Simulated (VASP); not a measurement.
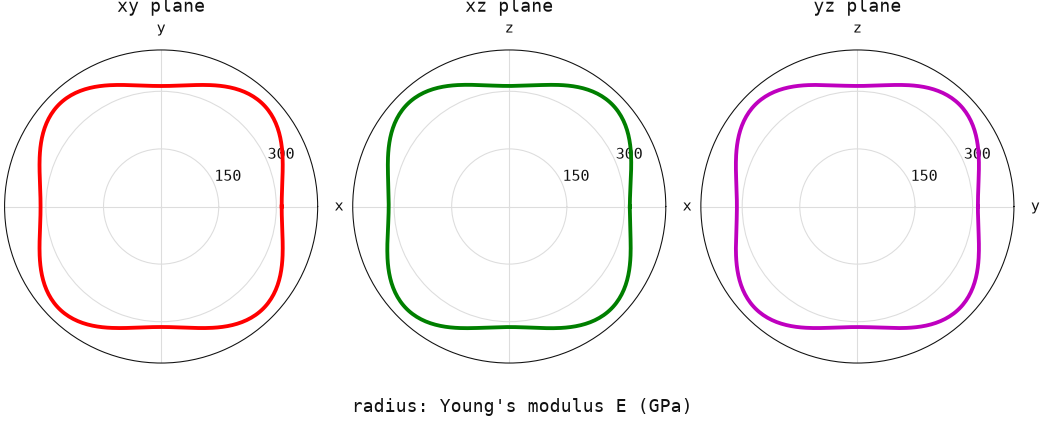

Plotted: Young's modulus as a function of direction in the xy, xz and yz planes.

Calculation (VASP 6.6.1): plane-wave DFT, no spin polarisation; elastic constants in Voigt order on the axes of the given cell. Level: PBE.

**For which of these solids was it computed?**
A. BP, F-43m (No. 216), 11.7 Å³/atom
B. SnTe, Fm-3m (No. 225), 32.9 Å³/atom
C. TaC, Fm-3m (No. 225), 11.2 Å³/atom

A, BP: E along x, y, z: 314, 314, 314 GPa. The others give: SnTe, E along x, y, z: 115, 115, 115 GPa; TaC, E along x, y, z: 757, 757, 757 GPa.

For SnTe, limits of the calculation: imaginary modes.

Run times: 3 timed runs behind this (inputs of 2 atoms) needed 2.8 to 17 min of wall time each, on one MPI rank of AMD EPYC 7R13 (Zen 3) or Intel Xeon 6975P-C (Granite Rapids). The hosts were shared with other jobs, which can slow a run.
